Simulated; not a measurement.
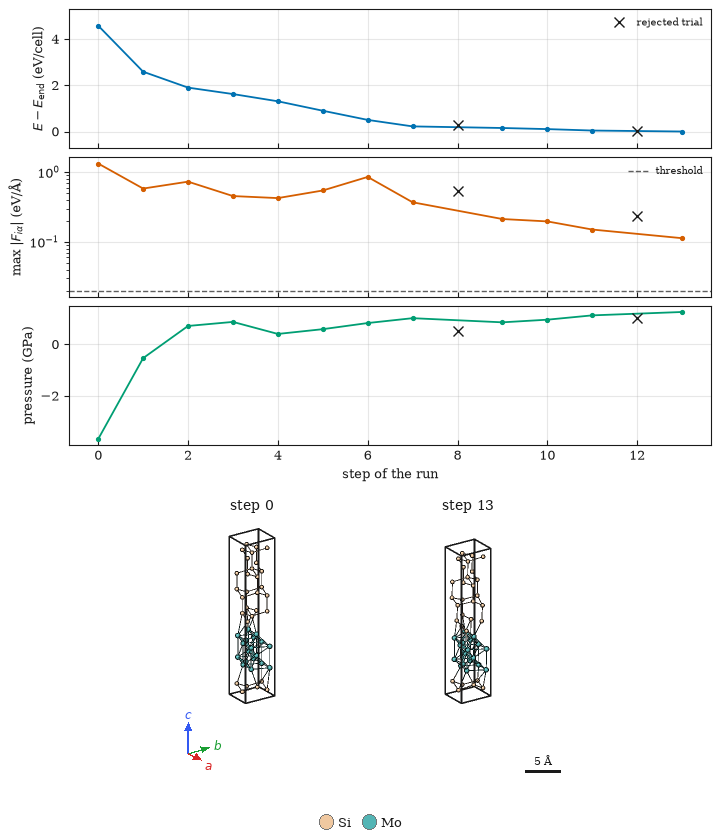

First and last geometry of a relaxation of an interface cell of composition Si15Mo8, with the history of the run. Style: ball-and-stick. Shown: the cell of the calculation (origin shifted), slightly off an axis.

Case: film shifted by (0, 0) in the plane.

Theory: DFT PBE, scalar-relativistic, plane waves, PAW. Settings: plane-wave cutoff 420 eV; k-point mesh 6 × 6 × 2; occupations gaussian; smearing width 0.1 eV; no spin polarisation; cell relaxed at fixed a, b, gamma, alpha, beta; force threshold 0.02 eV/Å; at most 70 steps.

What do the curves and the structures tell?

Answer. The run was cut off at its time limit before the relaxation converged, so the last structure is only a point on the way. Over 11 accepted moves (13 points after the start) the energy falls by 4.574 eV per cell of the calculation. The largest force component goes from 1.3 to 0.11 eV/Å. Pressure: −3.68 GPa at the start and 1.26 GPa at the end. The line search rejected the trial steps at points 8, 12 of the run, counted from 0. The largest moves relative to the cell, 1.29 Å, are those of Si atoms. Largest moves by element: Si 1.29 Å, Mo 0.58 Å. The volume changes by −6.6 %, with a = b unchanged at 6.699 Å, c 23.562 → 22.000 Å (−6.6 %). Among the contacts that change: Mo–Si 4.521 → 2.722 Å, Mo–Si 4.461 → 2.852 Å, Mo–Si 4.086 → 2.692 Å, Mo–Si 3.851 → 2.502 Å. New near contacts form: Mo–Si (3.74 → 2.57 Å), Mo–Si (3.85 → 2.50 Å), Mo–Si (3.85 → 2.51 Å). Among the angles between lasting bonds that change: Si–Si–Si 109.5° → 82.7°, Si–Si–Si 109.5° → 91.3°, Si–Si–Mo 117.4° → 135.1°.

Run time: the PBE cell relaxation behind this (46 atoms in its input) was stopped at its time limit after 86 min of wall time on 8 threads of AMD EPYC (Zen 3), with a peak memory of 10 GiB. Launch command: `dft run input.yaml --threads 8 --pin off --max-ram 20480MiB --backend cpu --events-out ev --progress --plain --runs-dir out`. The host was shared, and the program was a development build.
